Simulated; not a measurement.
# KNiF3 (Pm-3m): reference runs

How does KNiF3 come out in PBE? The cell is run as given and disturbed, then over a range of volumes.

Program: an electronic-structure code. These are calculated values, not measurements. Logs are shortened: lines on timing, memory, paths and dates and some standing lists are left out, and cuts for length are marked.

**1. Starting point**

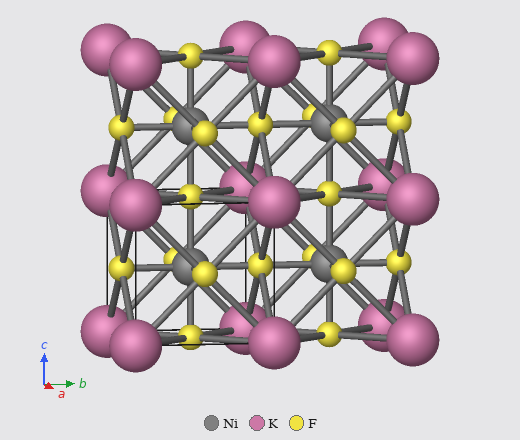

The structure, seen slightly off an axis (nickel grey, potassium pink, fluorine yellow).

**2. Single point, PBE, collinear spin, ferromagnetic start**

Input file input.yaml:

```yaml
crystal:
  lattice:
    - [4.0, 0.0, 0.0]
    - [0.0, 4.0, 0.0]
    - [0.0, 0.0, 4.0]
  atoms:
    - { symbol: Ni, position: [0.5, 0.5, 0.5], spin: 1.0 }
    - { symbol: K, position: [0.0, 0.0, 0.0] }
    - { symbol: F, position: [0.5, 0.0, 0.5] }
    - { symbol: F, position: [0.0, 0.5, 0.5] }
    - { symbol: F, position: [0.5, 0.5, 0.0] }
hamiltonian:
  xc: pbe
  pseudopotentials: { kind: paw }
magnetization:
  spin_polarized: true
kpoints:
  mp_grid: { grid: [7, 7, 7] }
scf:
  occupations: { method: fermi_dirac, width: 0.05 }
output:
  forces: true
  stress: true
  eigenvalues: true
```

Potentials or basis: built-in PAW.

On the command line:

```bash
$ dft run input.yaml --threads 2 --pin off --max-ram 5120MiB --backend cpu --events-out ev --progress --plain --runs-dir out
```

The program printed:

```text
Warning: RAYON_NUM_THREADS=2 ignored (pool sized by the plan → 2); use --threads N
Engine: dft, x86_64-unknown-linux-gnu
Pseudopotentials: kind: paw
Pseudopotential: Ni, paw, valence charge 18, recommended cutoff 420 eV (normal), Ni.paw
Pseudopotential: K, paw, valence charge 9, recommended cutoff 420 eV (normal), K.paw
Pseudopotential: F, paw, valence charge 7, recommended cutoff 420 eV (normal), F.paw
Functional definition: PBE
  parameter kappa = 0.804
  parameter beta = 0.06672455060314922
  exchange = pbe_x(kappa = kappa, mu = beta*pi^2/3)
  correlation = pbe_c(beta = beta)
Crystal: 5 atoms, lattice volume = 64.000 Å³
Basis set: ecut = 420 eV, 1237 PW (Γ), exchange–correlation on 54×54×54 points (8 copies of the dense FFT grid, shifted against one another)
Bands: 30, of which v1, the nominal top of the filled ones, is band 24 counted from 1 (23 counted from 0)
Symmetry: 48 space group operations
Space group: Pm-3m (ITA 221), of the structure as read, at distance tolerance 4.0e-5 Å
Magnetic group: BNS 221.92 (UNI 1594), of the structure as read, at distance tolerance 4.0e-5 Å
k-points: 20 of 343
Non-local potential: Ni, projectors of the file, l = 0: 3, l = 1: 2, l = 2: 3, l = 3: 1
Non-local potential: K, projectors of the file, l = 0: 3, l = 1: 2, l = 2: 2
Non-local potential: F, projectors of the file, l = 0: 2, l = 1: 2, l = 2: 1
PAW form: soft (Blöchl's): semilocal exchange-correlation on the pseudo side does not see the compensation charge
PAW one-centre angular grid: Ni, 590 points (default); XC on 64 Gauss nodes
PAW one-centre angular grid: K, 110 points (default); XC on 64 Gauss nodes
PAW one-centre angular grid: F, 110 points (default); XC on 64 Gauss nodes
Initial density: superposition of atomic densities (chi_scale 0.1, normalization cell, long waves kept (reshape's long-wave potential 0.00 eV rms))
Starting moments: Σ|m| = 1 μB on 1 of 5 sites
Initial wavefunctions: pseudopotential atomic-orbital guess
Functional: x = pbe(κ = 0.804, μ = 0.2195149727645171), c = pbe(β = 0.06672455060314922)
SCF iter   1: F=—  HF=-9812.832862 eV  |F-HF|=—  |Δ(HF+E_count)|=         —  Δρ=2.41e-1 (↑1.52e-1 ↓2.41e-1)  dr2=7.18e1  dr2_m=1.81e0  M=0.057 μB ∫|m|=0.058 μB  β_m=0.30  ethr=3.10e-3  ⟨swp⟩=6.8  Hψ=5341  notcnv=0
Mixer restart at iter 1: flushing history
preconditioner: auto → Kerker (q_TF=auto, 2.601 Å⁻¹)  [metal: Δε(μ)=0.050 eV  Ē_g=13.632 eV  σ=0.050 eV  W_gap=0.24  n_scr=18 (ndim 8)  ℏωp=28.6 eV  f_vac=0.014  D(μ)=3.12/eV (n_scr^D=26)]
spin=Collinear: Kerker preconditioning applied to the charge; magnetization (m = ρ↑ − ρ↓) channel mixes plain (no charge-response kernel on spin).
SCF iter   2: F=—  HF=-9806.128706 eV  |F-HF|=—  |Δ(HF+E_count)|=    6.70e0  Δρ=6.48e-2 (↑3.95e-2 ↓6.48e-2)  dr2=4.52e0  dr2_m=6.51e-1  M=0.138 μB ∫|m|=0.145 μB  β_m=0.33  ethr=3.10e-3  ⟨swp⟩=3.6  Hψ=3244  notcnv=0  defer=44
preconditioner: auto → Resta (q_TF=auto, 2.601 Å⁻¹)  ε∞=5.0  [insulator: Δε(μ)=0.141 eV  Ē_g=14.316 eV  σ=0.050 eV  W_gap=0.56  n_scr=18 (ndim 8)  ℏωp=28.6 eV  f_vac=0.015  D(μ)=1.04/eV (n_scr^D=6)  ε∞_Penn≈5.0]
spin=Collinear: Resta preconditioning applied to the charge; magnetization (m = ρ↑ − ρ↓) channel mixes plain (no charge-response kernel on spin).
SCF iter   3: F=—  HF=-9805.138359 eV  |F-HF|=—  |Δ(HF+E_count)|=   9.90e-1  Δρ=3.89e-2 (↑2.53e-2 ↓3.89e-2)  dr2=1.64e0  dr2_m=2.55e-1  M=0.142 μB ∫|m|=0.146 μB  β_m=0.53  ethr=3.10e-3  ⟨swp⟩=2.5  Hψ=1902  notcnv=0  defer=40
SCF iter   4: F=—  HF=-9804.631415 eV  |F-HF|=—  |Δ(HF+E_count)|=   5.07e-1  Δρ=1.38e-2 (↑1.38e-2 ↓1.09e-2)  dr2=1.78e-1  dr2_m=1.91e-3  M=0.152 μB ∫|m|=0.153 μB  β_m=0.61  ethr=3.10e-3  ⟨swp⟩=3.5  Hψ=2826  notcnv=0  defer=40
SCF iter   5: F=—  HF=-9804.655511 eV  |F-HF|=—  |Δ(HF+E_count)|=   2.41e-2  Δρ=6.47e-3 (↑6.25e-3 ↓6.47e-3)  dr2=6.29e-2  dr2_m=4.63e-5  M=0.157 μB ∫|m|=0.159 μB  β_m=0.80  ethr=3.70e-4  ⟨swp⟩=2.9  Hψ=1918  notcnv=0  defer=42
SCF iter   6: F=—  HF=-9804.659980 eV  |F-HF|=—  |Δ(HF+E_count)|=   4.47e-3  Δρ=1.14e-3 (↑1.14e-3 ↓8.64e-4)  dr2=1.35e-3  dr2_m=2.35e-4  M=0.171 μB ∫|m|=0.172 μB  β_m=0.90  ethr=1.31e-4  ⟨swp⟩=2.4  Hψ=1944  notcnv=0  defer=40
SCF iter   7: F=—  HF=-9804.660671 eV  |F-HF|=—  |Δ(HF+E_count)|=   6.91e-4  Δρ=7.92e-4 (↑7.92e-4 ↓4.72e-4)  dr2=2.24e-4  dr2_m=2.00e-4  M=0.181 μB ∫|m|=0.183 μB  β_m=0.95  ethr=2.81e-6  ⟨swp⟩=2.5  Hψ=2240  notcnv=0  defer=40
SCF iter   8: F=—  HF=-9804.660792 eV  |F-HF|=—  |Δ(HF+E_count)|=   1.21e-4  Δρ=9.03e-4 (↑7.95e-4 ↓9.03e-4)  dr2=1.06e-5  dr2_m=4.20e-4  M=0.202 μB ∫|m|=0.204 μB  β_m=0.98  ethr=4.66e-7  ⟨swp⟩=2.0  Hψ=1904  notcnv=0  defer=40
SCF iter   9: F=-9804.861248 eV  HF=-9805.056824 eV  |F-HF|=1.96e-1  |Δ(HF+E_count)|=         —  Δρ=7.59e-2 (↑7.17e-2 ↓7.59e-2)  dr2=4.16e-2  dr2_m=3.19e0  M=1.514 μB ∫|m|=1.522 μB  β_m=0.98  ethr=2.21e-8  ⟨swp⟩=3.1  Hψ=3169  notcnv=0  defer=40
Mixer restart at iter 9: flushing history
SCF iter  10: F=—  HF=-9805.083061 eV  |F-HF|=—  |Δ(HF+E_count)|=   2.62e-2  Δρ=3.30e-2 (↑3.19e-2 ↓3.30e-2)  dr2=1.96e-2  dr2_m=6.11e-1  M=1.998 μB ∫|m|=2.017 μB  β_m=0.99  ethr=2.21e-8  ⟨swp⟩=5.0  Hψ=4675  notcnv=0  defer=40
SCF iter  11: F=—  HF=-9805.075249 eV  |F-HF|=—  |Δ(HF+E_count)|=         —  Δρ=1.98e-2 (↑1.98e-2 ↓1.62e-2)  dr2=2.11e-2  dr2_m=1.81e-1  M=2.000 μB ∫|m|=2.040 μB  β_m=0.99  ethr=2.21e-8  ⟨swp⟩=4.6  Hψ=4623  notcnv=0  defer=47
Mixer restart at iter 11: flushing history
SCF iter  12: F=—  HF=-9805.077470 eV  |F-HF|=—  |Δ(HF+E_count)|=   2.22e-3  Δρ=9.32e-3 (↑5.33e-3 ↓9.32e-3)  dr2=7.30e-2  dr2_m=2.96e-3  M=2.000 μB ∫|m|=2.032 μB  β_m=0.97  ethr=2.21e-8  ⟨swp⟩=5.0  Hψ=4459  notcnv=0  defer=45
SCF iter  13: F=—  HF=-9805.098096 eV  |F-HF|=—  |Δ(HF+E_count)|=   2.06e-2  Δρ=8.76e-3 (↑8.13e-3 ↓8.76e-3)  dr2=8.81e-2  dr2_m=4.89e-4  M=2.000 μB ∫|m|=2.034 μB  β_m=0.71  ethr=2.21e-8  ⟨swp⟩=5.0  Hψ=4813  notcnv=0  defer=48
SCF iter  14: F=—  HF=-9805.054988 eV  |F-HF|=—  |Δ(HF+E_count)|=   4.31e-2  Δρ=4.65e-4 (↑4.65e-4 ↓4.64e-4)  dr2=2.74e-4  dr2_m=1.13e-5  M=2.000 μB ∫|m|=2.033 μB  β_m=0.66  ethr=2.21e-8  ⟨swp⟩=5.0  Hψ=4671  notcnv=0  defer=48
SCF iter  15: F=—  HF=-9805.054897 eV  |F-HF|=—  |Δ(HF+E_count)|=   9.14e-5  Δρ=1.05e-4 (↑1.05e-4 ↓7.30e-5)  dr2=1.21e-5  dr2_m=1.63e-6  M=2.000 μB ∫|m|=2.033 μB  β_m=0.77  ethr=2.21e-8  ⟨swp⟩=2.0  Hψ=2245  notcnv=0  defer=48
SCF iter  16: F=—  HF=-9805.054896 eV  |F-HF|=—  |Δ(HF+E_count)|=   4.77e-7  Δρ=4.55e-5 (↑3.94e-5 ↓4.55e-5)  dr2=1.83e-6  dr2_m=4.71e-8  M=2.000 μB ∫|m|=2.033 μB  β_m=0.89  ethr=2.21e-8  ⟨swp⟩=2.0  Hψ=1718  notcnv=0  defer=48
SCF iter  17: F=—  HF=-9805.054897 eV  |F-HF|=—  |Δ(HF+E_count)|=   8.52e-7  Δρ=3.48e-6 (↑3.30e-6 ↓3.48e-6)  dr2=3.08e-8  dr2_m=6.58e-10  M=2.000 μB ∫|m|=2.033 μB  β_m=0.87  ethr=3.80e-9  ⟨swp⟩=2.0  Hψ=1743  notcnv=0  defer=48
SCF iter  18: F=-9805.054897 eV  HF=-9805.054897 eV  |F-HF|=3.58e-9  |Δ(HF+E_count)|=   2.03e-8  Δρ=1.64e-6 (↑1.47e-6 ↓1.64e-6)  dr2=6.20e-9  dr2_m=9.06e-11  M=2.000 μB ∫|m|=2.033 μB  ethr=6.42e-11  ⟨swp⟩=8.0  Hψ=5046  notcnv=0
SCF 1 converged in 18 iterations: F = -9805.054897 eV  dr2 = 6.20e-9
at 1 of the mixer's solves, the last at iteration 8, it left a direction of its history that read negative out of its fit and stepped the other way along it
SCF converged after 18 iterations
Magnetization: 1.9999 μB (25.0000 up, 23.0000 down)
Absolute magnetization: 2.0315 μB (∫|ρ↑−ρ↓|, with the PAW one-centre terms)
Spin contamination: 0.0015 ħ² per cell (⟨S²⟩ above its minimum at these occupations)
Per-site moments (μB) at R_I (Å): [(1.6828262354331245, 0.8250000000000001), (-0.0008084085243191233, 1.1667261889578036), (0.08139008608312073, 0.8250000000000001), (0.08139008608312098, 0.8250000000000001), (0.08139008608312114, 0.8250000000000001)]
Free energy (F): -9805.054897 eV
Harris-Foulkes:  -9805.054897 eV  (|F-HF|=3.58e-9)
Internal energy: -9805.054855 eV  (E = F + TS)
E sigma→0 (E₀):  -9805.054876 eV
Entropy (-TS):   -0.000042 eV (-0.008 meV/atom)
Fermi energy:    6.946660 eV
--- Per-component energies (eV) ---
  E_band       = -623.605191
  E_kinetic    = 1150.081237
  E_local      = -7157.884190  (includes V_loc(G=0)·N_el)
  E_nonlocal   = 878.181171
  E_hartree    = 2920.838616
  E_xc         = -457.281510
  E_vxc        = -578.231063  (∫ρ·V_xc dr)
  E_paw        = -3017.107904  (= ΣΔE_a)
  E_vpaw       = -757.435412  (= ΣTr[D̂ρ^β])
  E_aug_tail   = 0.006802  (compensation charges beyond the density's cutoff)
  E_ewald      = -4121.889077
  E_smearing   = -0.000042  (= −TS)
  E_closure    = -0.000000  (closes the sum)
  Σ components = -9805.054897   (vs F -9805.054897, Δ=0.00e0)
--- Forces (eV/Å), atoms counted from 1 ---
  atom   1  Ni     0.00000000    -0.00000000    -0.00000000
  atom   2  K     -0.00000000     0.00000000     0.00000000
  atom   3  F     -0.00000000    -0.00000000     0.00000000
  atom   4  F      0.00000000     0.00000000     0.00000000
  atom   5  F     -0.00000000    -0.00000000     0.00000000
  max |Σ_I F_I| component: 1.44e-28 eV/Å
--- Stress (GPa, compression-positive) ---
        5.062082       0.000000      -0.000000
        0.000000       5.062082       0.000000
        0.000000       0.000000       5.062082
  P = ⅓ Tr σ = 5.0621 GPa (50.621 kbar)
--- Band table (eV; the first three rows and the last of 40) ---
  k-point 0 ↑: bands = ["-97.6889", "-58.0705", "-58.0705", "-58.0705", "-21.7019", "-16.5285", "-15.9114", "-15.9114", "-5.1919", "-5.1919", "-5.1919", "1.0469", "1.0469", "1.0469", "3.0894", "3.0894", "3.0894", "3.2921", "3.2921", "3.2921", "4.0269", "4.0269", "4.6098", "4.6098", "4.6098", "10.3294", "14.0688", "14.0688", "16.1117", "16.5004"]
  k-point 1 ↑: bands = ["-97.6889", "-58.0706", "-58.0705", "-58.0705", "-21.6966", "-16.5046", "-15.9303", "-15.9100", "-5.1902", "-5.1820", "-5.1820", "0.8162", "1.0648", "1.0648", "2.9419", "2.9572", "2.9572", "3.0452", "3.2273", "3.2273", "4.0272", "4.4604", "4.6119", "4.7788", "4.7788", "10.7068", "14.2405", "14.2692", "16.2268", "16.5192"]
  k-point 2 ↑: bands = ["-97.6889", "-58.0708", "-58.0705", "-58.0705", "-21.6847", "-16.4458", "-15.9777", "-15.9067", "-5.1861", "-5.1595", "-5.1595", "0.3571", "1.1125", "1.1125", "2.5434", "2.6602", "2.6602", "2.9496", "3.1590", "3.1590", "4.0279", "4.6168", "4.9966", "5.0773", "5.0773", "11.6966", "14.5592", "14.6431", "16.5555", "16.5555"]
  k-point 19 ↓: bands = ["-95.4675", "-55.9040", "-55.9040", "-55.9040", "-21.6439", "-15.9096", "-15.8726", "-15.8726", "-5.3585", "-5.3585", "-5.3382", "-0.4674", "1.4112", "1.4112", "1.7247", "1.7837", "1.7837", "3.7076", "3.7076", "3.7409", "6.4349", "6.4405", "6.4405", "9.1372", "9.1372", "14.2167", "14.4031", "14.4031", "17.5675", "17.5676"]
```

Run time: 8 s. Hardware: 2 threads of Intel Xeon at 2.70GHz, shared host; peak memory 0.4 GiB.

Results:

- Free energy: -9805.0549 eV
- Pressure: 5.1 GPa
- Band gap on the k mesh: 0.81 eV, indirect (least direct gap 1.12 eV)
- Net moment: 2.00 μB per cell
- Absolute moment: 2.03 μB per cell
- Site moments: Ni +1.68; K -0.00; F +0.08 μB

Caveat: odd divisions of the mesh miss points on the zone boundary, where band edges often lie, so the gap on the mesh can be too wide; the pressure holds a Pulay correction of +0.6 GPa for the finite cutoff; a cell with one magnetic atom can't hold antiferromagnetic order, which such compounds often take.

(Part 1 of 3 ends here.)
